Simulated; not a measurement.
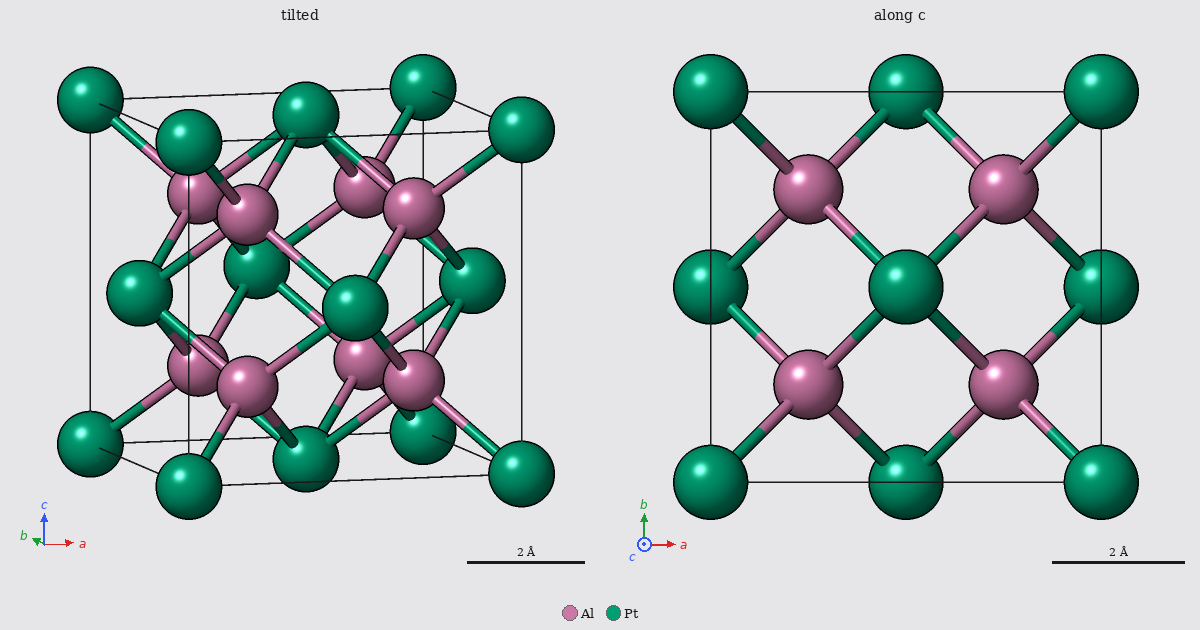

A ball-and-stick rendering, viewed slightly off an axis and along the c axis. The frame is the conventional unit cell; atoms at its boundary are shown with their periodic copies. Cell: a = 5.95 Å, b = 5.95 Å, c = 5.95 Å, α = 90.00°, β = 90.00°, γ = 90.00°.

The initial geometry was a structure as deposited in the Crystallography Open Database. Earlier steps of the study may have refined or changed the cell and positions. The program was used for an electronic-structure calculation on it.

### Explain the picture.

The material is Al₂Pt. The lattice is face-centred cubic and the space group Fm-3m (No. 225). In terms of structure types, this is fluorite (CaF₂ type). Counting shared atoms by their share gives 8 Al, 4 Pt, or 12 atoms. Al is surrounded by four Pt in a tetrahedral arrangement at about 2.6 Å. About every Pt there are eight Al in a cubic arrangement at about 2.6 Å. The bonds build a three-dimensional framework.

The numbers come from DFT PBE, scalar-relativistic, plane waves, PAW, using a cutoff energy of 420 eV, k-points about 0.15 Å⁻¹ apart, Gaussian smearing of 0.1 eV, no spin polarisation.

### Metal or not?

No gap: in this calculation bands cross the Fermi level.

### Predict the Bader charges.

Al +1.83 e; Pt -3.67 e.

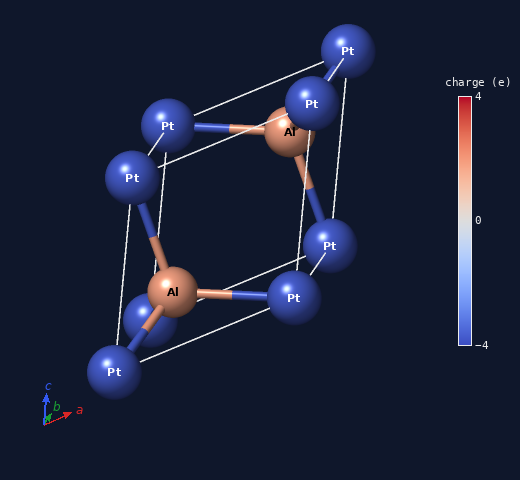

The atoms coloured by those charges. The run's cell of 3 atoms is drawn, so axes and origin can differ from the first picture.

### Are forces and stress small enough to call this relaxed?

Yes. All forces vanish to within 0.01 eV/Å. The pressure is 0.0 GPa, close to zero.

Time and hardware: the PBE single point behind this (3 atoms in its input) took 46 s of wall time on one thread of AMD EPYC 7R43 (Zen 3). The command was `dft run input.yaml --threads 1 --pin off --max-ram 2560MiB --backend cpu --events-out ev --progress --plain --runs-dir out`. The host was shared, so the time is rough. The program was a development build.
